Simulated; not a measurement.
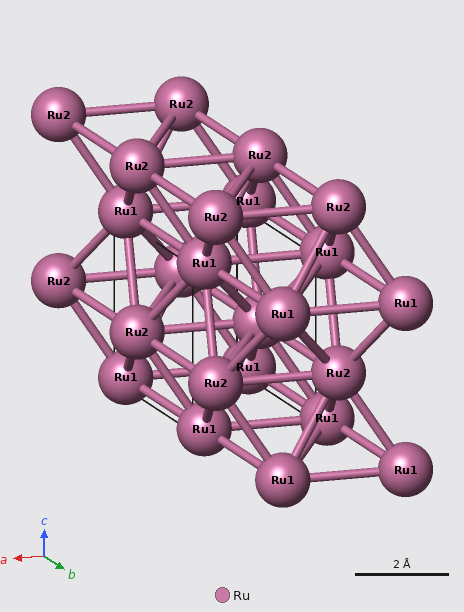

Reference structure: solid Ru (set up in P6_3/mmc). Style: ball-and-stick. Shown: the cell of the calculation, repeated 2 × 3 × 2 with one cell outlined, from a free direction.

Method: DFT r2SCAN, scalar-relativistic, plane waves, PAW. Set-up: plane-wave cutoff 500 eV; occupations gaussian; smearing width 0.1 eV; no spin polarisation. The k-mesh is chosen for each cell (18×18×10, 18×18×8).

The variant: Every ruthenium atom is replaced by molybdenum, which gives Mo. Cell and atoms are relaxed again (to zero pressure within 0.1 GPa, forces under 0.01 eV/Å).

Q: What is the effect?

A: The volume per atom goes from 13.49 to 15.98 Å³. The drawn cell changes as follows: a = b 2.702 → 2.735 Å (+1.2 %), c 4.266 → 4.931 Å (+15.6 %); the volume changes by +18.4 %. The space group stays P6_3/mmc (No. 194).

The changed structure in the same view:

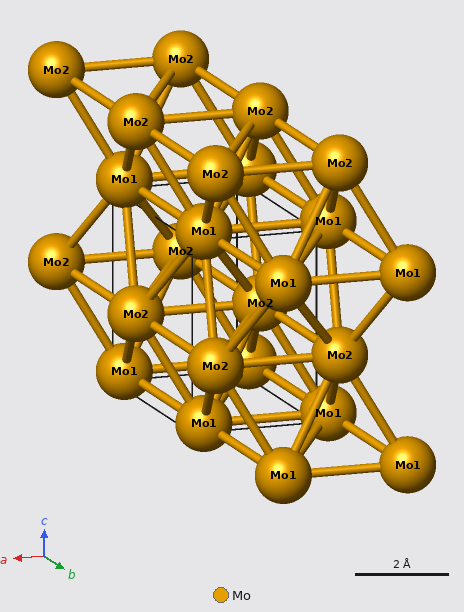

Cost: of two of the runs behind this (r2SCAN cell relaxation; inputs of 2 atoms), the shorter took 53 s of wall time and the longer 84 s, on one thread of Arm Neoverse V2 or Intel Xeon at 2.5 GHz (Skylake/Cascade Lake). The hosts were shared, so the times are rough. The program was a development build.
